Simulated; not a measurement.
**CuWO$_{4}$: density, localisation and related maps**

The calculation's input:

```
crystal:
  lattice:
    - [4.6964, 0.0, 0.0]
    - [0.2074845662, 4.8691813598, 0.0]
    - [0.7315390857, 0.1347758051, 5.7810405412]
  atoms:
    - { symbol: W, position: [0.9834, 0.267, 0.8255] }
    - { symbol: W, position: [0.0166, 0.733, 0.1745] }
    - { symbol: Cu, position: [0.5038, 0.2362, 0.3379] }
    - { symbol: Cu, position: [0.4962, 0.7638, 0.6621] }
    - { symbol: O, position: [0.2155, 0.0512, 0.0964] }
    - { symbol: O, position: [0.7845, 0.9488, 0.9036] }
    - { symbol: O, position: [0.2707, 0.0956, 0.6141] }
    - { symbol: O, position: [0.7293, 0.9044, 0.3859] }
    - { symbol: O, position: [0.7757, 0.4324, 0.1231] }
    - { symbol: O, position: [0.2243, 0.5676, 0.8769] }
    - { symbol: O, position: [0.7519, 0.4171, 0.6444] }
    - { symbol: O, position: [0.2481, 0.5829, 0.3556] }
hamiltonian:
  xc: pbesol
  pseudopotentials: { kind: paw }
kpoints:
  mp_grid: { grid: [6, 6, 5] }
scf:
  occupations: { method: fermi_dirac, width: 0.05 }
output:
  forces: true
  stress: true
  eigenvalues: true
  write_density: true
  write_potential: true
  elf: true
  volumetric_format: npy
relax:
  f_tol: 0.01
  max_steps: 40
  cell: { stress_tol: 0.05 }
```

Launched as:

```sh
dft run input.yaml --threads 4 --pin off --max-ram 11264MiB --backend cpu --events-out ev --progress --plain --runs-dir out
```

Below, planes, directions and counts refer to the conventional cell (a = 4.68 Å, b = 4.87 Å, c = 5.89 Å, α = 87.18°, β = 81.96°, γ = 86.61°).

The fields are those of the run's last geometry, not of the input's.

Space group P-1.

Level of theory: Kohn-Sham DFT of a periodic cell, PBEsol, built-in PAW.

Core electrons are frozen (PAW), and the valence fields are smoothed inside the atomic spheres.

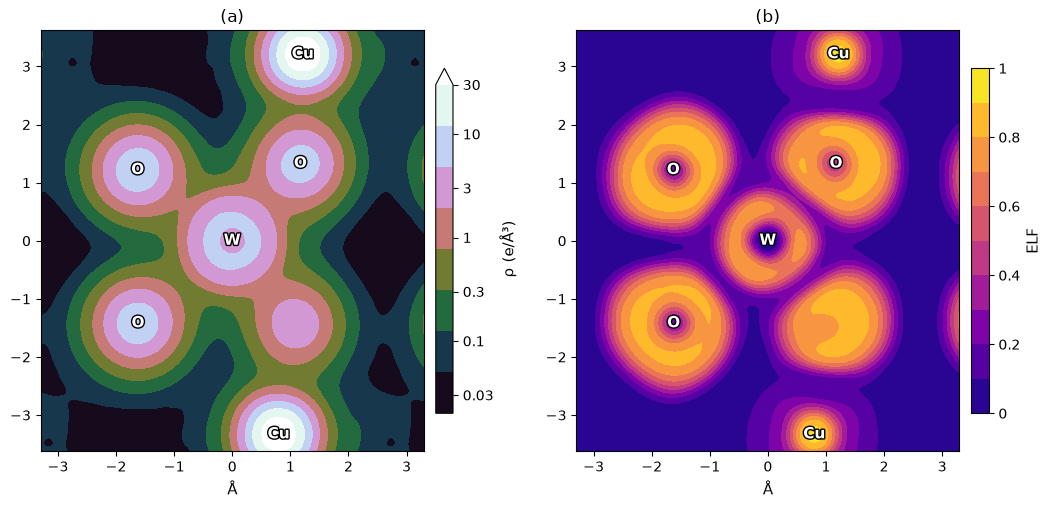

Figure 1. (a) valence pseudo-density; (b) ELF on the (110) plane of the conventional cell.

What do the fields say about this system?

- The section cuts through W, Cu and O sites.
- Atoms just off the plane (O, 0.4 Å away) can leave unmarked features too.
- W–O (1.78 Å): the density is about 1.6 e/Å³ at the midpoint; the ELF peaks at about 0.80 in the valence shell of O, 0.5 Å from its nucleus, and drops to about 0.30 between the two atoms.
- Cu–O (1.89 Å): ρ is about 0.72 e/Å³ halfway; the ELF peaks at about 0.85 in the valence shell of O, 0.6 Å from its nucleus, and is about 0.20 at the midpoint: no localised pair shows between them.
- Between the atoms the lowest density in this plane is 0.009 e/Å³.
- The features right at W and Cu lie inside the PAW spheres, where the map follows smoothed inner orbitals and isn't to be read closely.

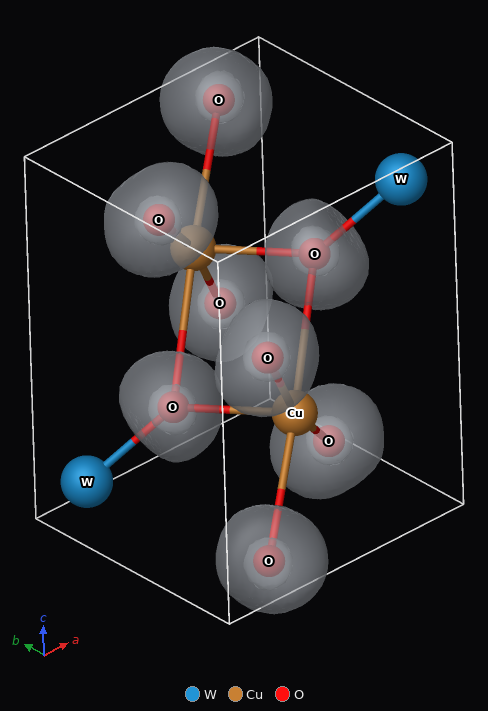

Figure 2. Isosurface of the ELF at 0.7 (grey), seen at an oblique angle. Core shells and regions of very low density are left out. Sticks mark near contacts.

Describe the localisation domains.

The surface consists of eight regions wrapped around O (the valence shell of each), counted in one cell of 12 atoms. Regions shared between cells count once.

Metal or insulator at this level of theory?

It has no gap at the Fermi level in this calculation; for some compounds with open d or f shells that is a failure of the functional, or of the magnetic order tried, and not a property.

The PBEsol cell relaxation behind this (12 atoms in its input) took 7.2 min of wall time on 4 threads of Intel Xeon at 2.5 GHz (Skylake/Cascade Lake), with a peak memory of 1 GiB. The host was shared with other jobs. The program was a development build.
